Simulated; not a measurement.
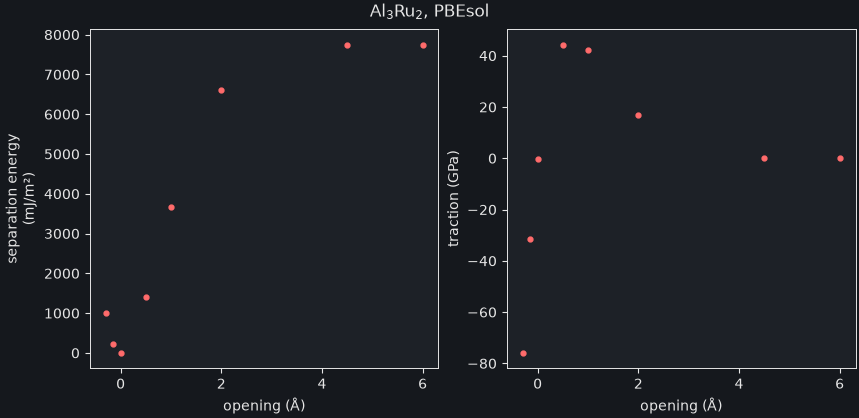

The figure shows the separation energy and traction against opening for Al₃Ru₂, space group I4/mmm (No. 139).

Starting cell:
```
CELL_PARAMETERS angstrom
-3.07336 0.00000 0.00000
0.00000 -3.07336 0.00000
0.00000 0.00000 14.25166
ATOMIC_POSITIONS crystal
Al 0.50000 0.50000 0.35030
Al 0.00000 0.00000 0.85030
Al 0.50000 0.50000 0.15656
Al 0.00000 0.00000 0.65656
Al 0.50000 0.50000 0.54404
Al 0.00000 0.00000 0.04404
Ru 0.00000 0.00000 0.45596
Ru 0.50000 0.50000 0.95596
Ru 0.00000 0.00000 0.24464
Ru 0.50000 0.50000 0.74464
```

Method: rigid opening of a crystal across a plane by lengthening cell vector c along the normal, one cut a cell, unrelaxed, by plane-wave density functional theory with PAW datasets, free energies less that of the undisturbed cell; scalar-relativistic. Level: PBEsol, no spin polarisation.

- wave cutoff: 420 eV
- k mesh: 15×15×4
- occupations: Gaussian
- smearing width: 0.15 eV
- k shift: (0, 0, 0) (mesh steps)
- start: relaxed
- height of the cut: 0 (fraction of cell vector c)

The points at opening 0.25 Å, 0.75 Å, 1.50 Å and 3.00 Å are left out of the plot. What values does the calculation give there?

```
opening (Å)  separation energy (mJ/m²)  traction (GPa)
       0.25                      430.2              31
       0.75                     2550.4              46
       1.50                     5463.4              29
       3.00                     7513.0               4
```

Timing: 12 of the runs behind this (PBEsol single point; inputs of 10 atoms) needed 27 to 41 s of wall time each (median 30 s), on 2 threads of Intel Xeon Platinum 8259CL (Skylake/Cascade Lake). Launch command: `dft run input.yaml --threads 2 --pin off --max-ram 5120MiB --backend cpu --events-out ev --progress --plain --runs-dir out`. The hosts were shared, so the times are rough. The program was a development build.
